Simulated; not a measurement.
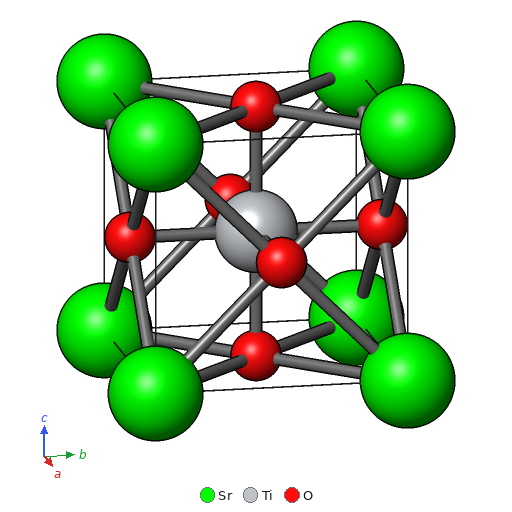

System: SrTiO₃, space group Pm-3m (No. 221). The picture shows the cell.

The given structure:
```
CELL_PARAMETERS angstrom
3.89112 0.00000 0.00000
0.00000 3.89112 0.00000
0.00000 0.00000 3.89112
ATOMIC_POSITIONS crystal
Sr 0.00000 0.00000 0.00000
Ti 0.50000 0.50000 0.50000
O 0.00000 0.50000 0.50000
O 0.50000 0.00000 0.50000
O 0.50000 0.50000 0.00000
```

Method: biaxial strain in the xy plane and strain along z of a crystal, fractional coordinates fixed, by plane-wave density functional theory with PAW datasets, free energies less that of the undisturbed cell. Level: PBEsol, no spin polarisation.

wave cutoff 420 eV; k mesh 8×8×8; occupations Gaussian; smearing width 0.05 eV; k shift (0, 0, 0) (mesh steps); start relaxed.

What does the calculation give for the map of the energy change over strain zz and strain xx = yy? The grid: strain zz −0.03, −0.015, 0, 0.015, 0.03 ; strain xx = yy −0.03, −0.015, 0, 0.015, 0.03.

At the origin the energy is lower than all eight neighbouring grid points, so a minimum lies at or close to the given structure. The energy change is least, 0.00 meV/atom, at strain zz of 0 and strain xx = yy of 0, and largest, 61.44 meV/atom, at strain zz of −0.03 and strain xx = yy of −0.03. Near the origin the softest direction lies along strain zz, turned by about 18° so that strain xx = yy takes the opposite sign; the curvature across the valley is 3.5 times that along it.

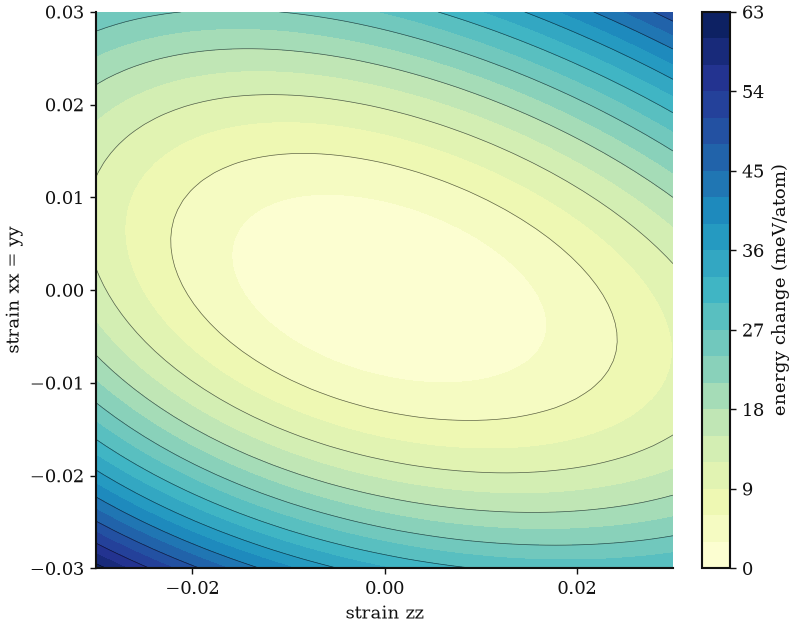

Timing: 25 of the runs behind this (PBEsol single point; inputs of 5 atoms) took 1.8 to 5.3 s of wall time each (median 3.6 s), on 1 to 2 threads of Arm Neoverse V1. Launch command of the longest: `dft run input.yaml --threads 2 --pin off --max-ram 5120MiB --backend cpu --events-out ev --progress --plain --runs-dir out`. The hosts were shared with other jobs. The program was a development build.
